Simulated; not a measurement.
# Calculations on Ti$_{2}$Sn

### Relaxation

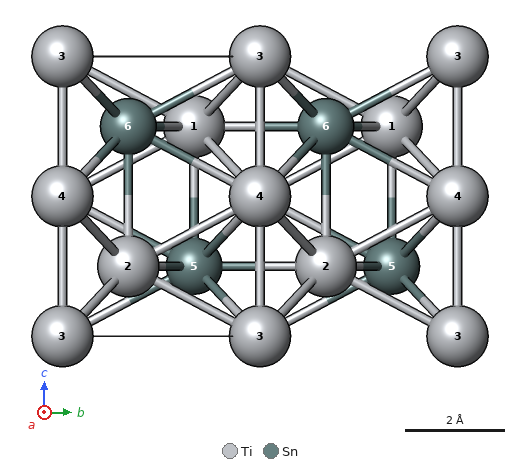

This is the input geometry for a relaxation of a crystal of Ti$_{2}$Sn (set up in P6_3/mmc). The picture is a ball-and-stick view of the cell of the calculation, repeated 1 × 2 × 1 with one cell outlined, seen along the a axis.

Case: biaxial strain in the a-b plane of -2.0 %; c and atoms relaxed.

The calculation used an electronic-structure code, DFT r2SCAN, scalar-relativistic, plane waves, PAW.

Input
```yaml
crystal:
  lattice:
    - [4.6358356272, 0.0, 0.0]
    - [-2.3179178136, 4.0147514209, 0.0]
    - [0.0, 0.0, 5.6849712318]
  atoms:
    - { symbol: Ti, position: [0.3333333333, 0.6666666667, 0.75] }
    - { symbol: Ti, position: [0.6666666667, 0.3333333333, 0.25] }
    - { symbol: Ti, position: [0.0, 0.0, 0.0] }
    - { symbol: Ti, position: [0.0, 0.0, 0.5] }
    - { symbol: Sn, position: [0.3333333333, 0.6666666667, 0.25] }
    - { symbol: Sn, position: [0.6666666667, 0.3333333333, 0.75] }
basis:
  ecutwfc: 500
kpoints:
  mp_grid: { grid: [12, 12, 6] }
hamiltonian:
  xc: r2scan
scf:
  occupations: { method: gaussian, width: 0.1 }
output:
  forces: true
  stress: true
  eigenvalues: true
  write_density: true
  write_potential: true
  elf: true
  volumetric_format: npy
relax:
  adjacent_minimum: "off"
  f_tol: 0.008
  max_steps: 40
  cell: { stress_tol: 0.015, fix: [a, b, gamma] }
```

Command:
```bash
dft run input.yaml --threads 1 --pin off --max-ram 2560MiB --backend cpu --events-out ev --progress --plain --runs-dir out
```

**Where does the relaxation end?**

The atoms keep their places relative to the cell (all moves are under 0.005 Å). The volume changes by −0.5 %, with a = b unchanged at 4.636 Å, c 5.685 → 5.659 Å (−0.5 %). Some distances before and after: Ti3–Ti4 2.842 → 2.830 Å, Ti1–Sn5 2.842 → 2.830 Å. The space group stays P6_3/mmc (No. 194). After 2 accepted moves (4 points after the start) the energy has fallen by 1.8 meV per cell of the calculation. All forces vanish by symmetry, so only the cell relaxes. The pressure goes from 4.07 to 4.64 GPa. The line search rejected the trial step at point 1 of the run, counted from 0. At 1 point the geometry stayed and the basis and grid were re-selected for the new cell (energy shift of 0.2 meV per cell of the calculation at most each time).

### Relaxation

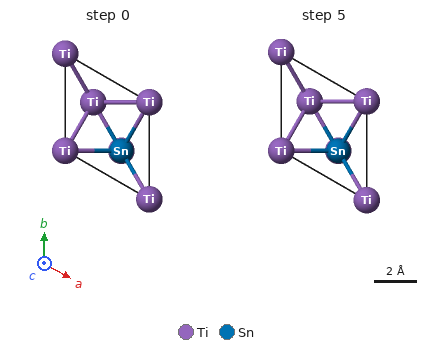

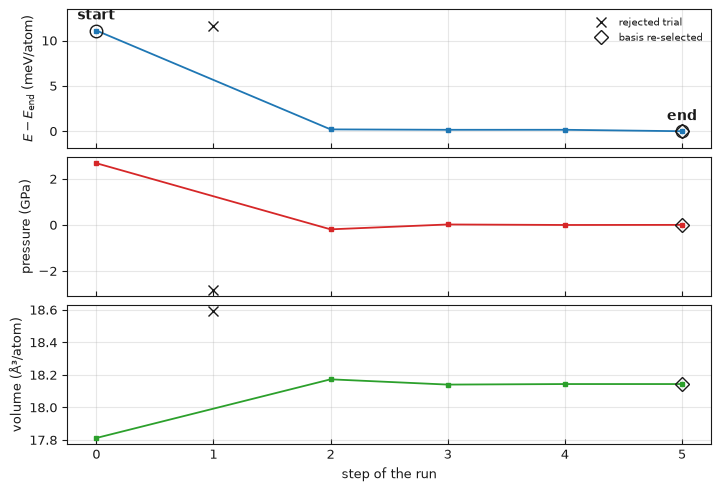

First and last geometry of a relaxation of crystalline Ti$_{2}$Sn (set up in P6_3/mmc), with the history of the run. Style: ball-and-stick. Shown: the cell of the calculation, along the c axis.

Computed with DFT r2SCAN, scalar-relativistic, plane waves, PAW.

Input file:
```yaml
crystal:
  lattice:
    - [4.6530016438, 0.0, 0.0]
    - [-2.3265008219, 4.0296176274, 0.0]
    - [0.0, 0.0, 5.7]
  atoms:
    - { symbol: Ti, position: [0.3333333333, 0.6666666667, 0.75] }
    - { symbol: Ti, position: [0.6666666667, 0.3333333333, 0.25] }
    - { symbol: Ti, position: [0.0, 0.0, 0.0] }
    - { symbol: Ti, position: [0.0, 0.0, 0.5] }
    - { symbol: Sn, position: [0.3333333333, 0.6666666667, 0.25] }
    - { symbol: Sn, position: [0.6666666667, 0.3333333333, 0.75] }
basis:
  ecutwfc: 500
kpoints:
  mp_grid: { grid: [12, 12, 6] }
hamiltonian:
  xc: r2scan
scf:
  occupations: { method: gaussian, width: 0.1 }
output:
  forces: true
  stress: true
  eigenvalues: true
  write_density: true
  write_potential: true
  elf: true
  volumetric_format: npy
relax:
  adjacent_minimum: "off"
  f_tol: 0.005
  max_steps: 80
  cell: { stress_tol: 0.05 }
```

Launched with:
```bash
dft run input.yaml --threads 1 --pin off --max-ram 2560MiB --backend cpu --events-out ev --progress --plain --runs-dir out
```

Q: Read the history and describe the run.

A: It converged. The energy falls by 11.1 meV per atom in 3 accepted moves (5 points after the start). All forces vanish by symmetry, so only the cell relaxes. The pressure goes from 2.68 to 0.00 GPa. The line search rejected the trial step at point 1 of the run, counted from 0. At 1 point the geometry stayed and the basis and grid were re-selected for the new cell (energy shift of 0.2 meV per atom at most each time). The atoms keep their places relative to the cell (all moves are under 0.005 Å). The drawn cell changes as follows: a = b 4.653 → 4.730 Å (+1.7 %), c 5.700 → 5.618 Å (−1.4 %); the volume changes by +1.9 %. Some distances before and after: Ti1–Sn6 2.686 → 2.731 Å, Ti1–Sn5 2.850 → 2.809 Å, Ti3–Ti4 2.850 → 2.809 Å, Ti1–Ti3 3.041 → 3.071 Å. The space group stays P6_3/mmc (No. 194).

### Series

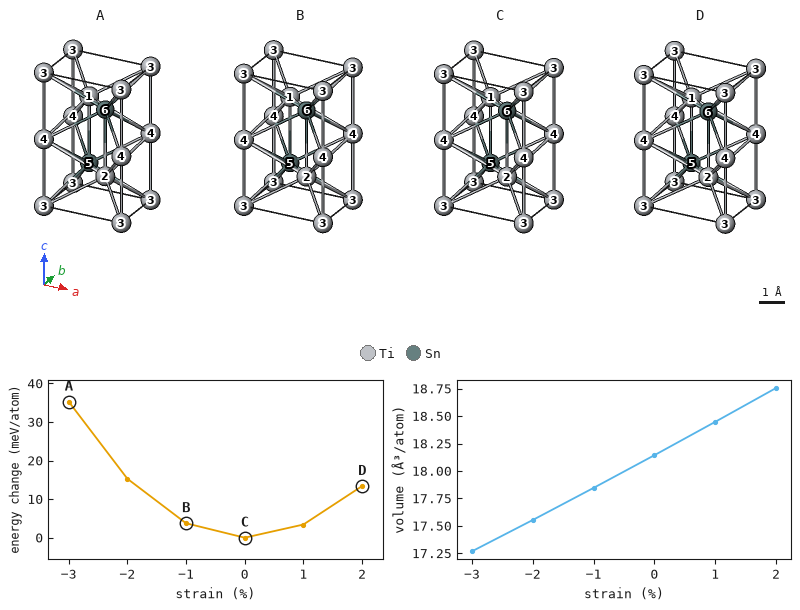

Members of a series of calculations on a crystal of Ti2Sn (set up in P6_3/mmc), marked on the first curve. The picture is a ball-and-stick view of the cell of the calculation, seen slightly off an axis.

Level of theory: DFT r2SCAN, scalar-relativistic, plane waves, PAW. (plane-wave cutoff 500 eV; k-point mesh 12 × 12 × 6; occupations gaussian; smearing width 0.1 eV; no spin polarisation)

### Which kind of strain is it, and how does the structure respond?

Biaxial strain in the a–b plane, c and atoms relaxed. A (strain −3.0 %): energy change 35.3 meV/atom, volume 17.27 Å³ per atom. B (strain −1.0 %): energy change 3.7 meV/atom, volume 17.85 Å³ per atom. C (strain 0.0 %): energy change 0.0 meV/atom, volume 18.14 Å³ per atom. D (strain 2.0 %): energy change 13.4 meV/atom, volume 18.76 Å³ per atom. The rest compares A with D. The volume changes by +8.6 %, with a = b 4.589 → 4.825 Å (+5.2 %), c 5.682 → 5.581 Å (−1.8 %). Among the bonded contacts that change: Sn–Ti 2.649 → 2.786 Å, Sn–Ti 3.006 → 3.116 Å, Ti–Ti 3.006 → 3.116 Å.

Wall times with 6 atoms in the input, where recorded: r2SCAN single point, 57 s; r2SCAN cell relaxation (6 runs), 88 s to 4.6 min each. They ran on one thread of various Arm Neoverse and Intel Xeon processors. Each time covers all that its run computed. The hosts were shared, so the times are rough. The program was a development build.
